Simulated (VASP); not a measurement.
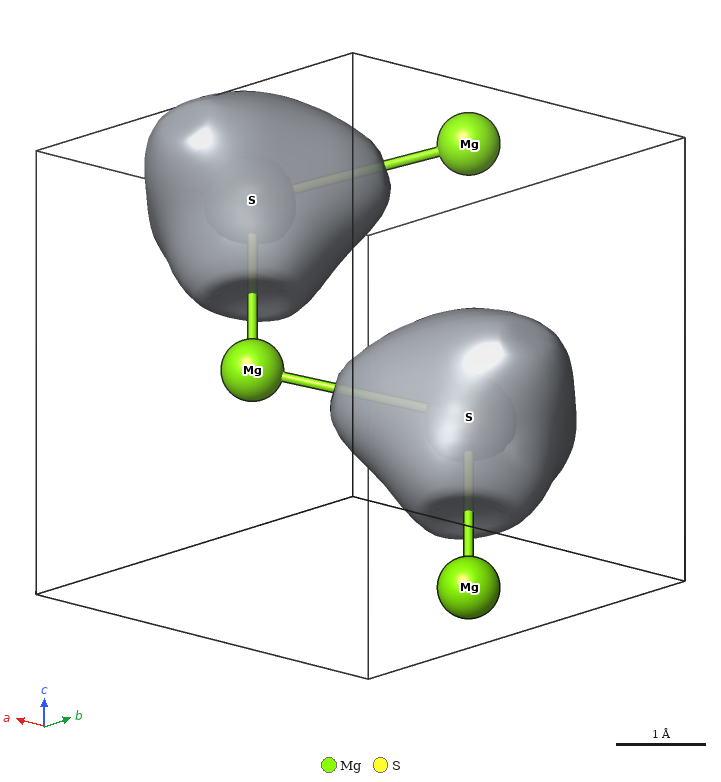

The picture shows: MgS. Isosurface of the ELF at 0.75 (grey), seen at an oblique angle. Core shells and regions of very low density are left out. Sticks mark near contacts.

Space group P6₃mc; a cell that goes back to a database of computed crystals (as listed there, or changed since), not necessarily the ambient phase; not relaxed (largest force 1.9 eV/Å).

Level of theory: Kohn-Sham DFT of a periodic cell, PBEsol, VASP PAW PBE potentials, recommended in VASP.

```yaml
crystal:
  lattice:
    - [4.25922, 0.00000, 0.00000]
    - [-2.12961, 3.68859, 0.00000]
    - [0.00000, 0.00000, 5.77181]
  atoms:
    - { symbol: Mg, position: [0.66667, 0.33333, 0.49575] }
    - { symbol: Mg, position: [0.33333, 0.66667, 0.99575] }
    - { symbol: S, position: [0.33333, 0.66667, 0.37924] }
    - { symbol: S, position: [0.66667, 0.33333, 0.87924] }
```

### Describe the localisation domains.

The surface consists of two regions wrapped around S (the valence shell of each), counted in one cell of 4 atoms. Any copies at cell faces, edges or corners count once. Profiles from the grid: Mg–S (2.21 Å): the ELF peaks at about 0.90 in the valence shell of S, 0.9 Å from its nucleus, and falls to about 0.75 next to Mg; a largely ionic contact. Mg–S (2.55 Å): the ELF peaks at about 0.90 in the valence shell of S, 0.9 Å from its nucleus, and falls to about 0.55 next to Mg; an ionic contact with no shared pair.

The PBEsol single point behind this (4 atoms in its input) took 28 s of wall time on one MPI rank of Intel Xeon 6975P-C (Granite Rapids). Command: `mpirun -np 1 vasp_std > vasp.out`. The host was shared, so the time is rough.
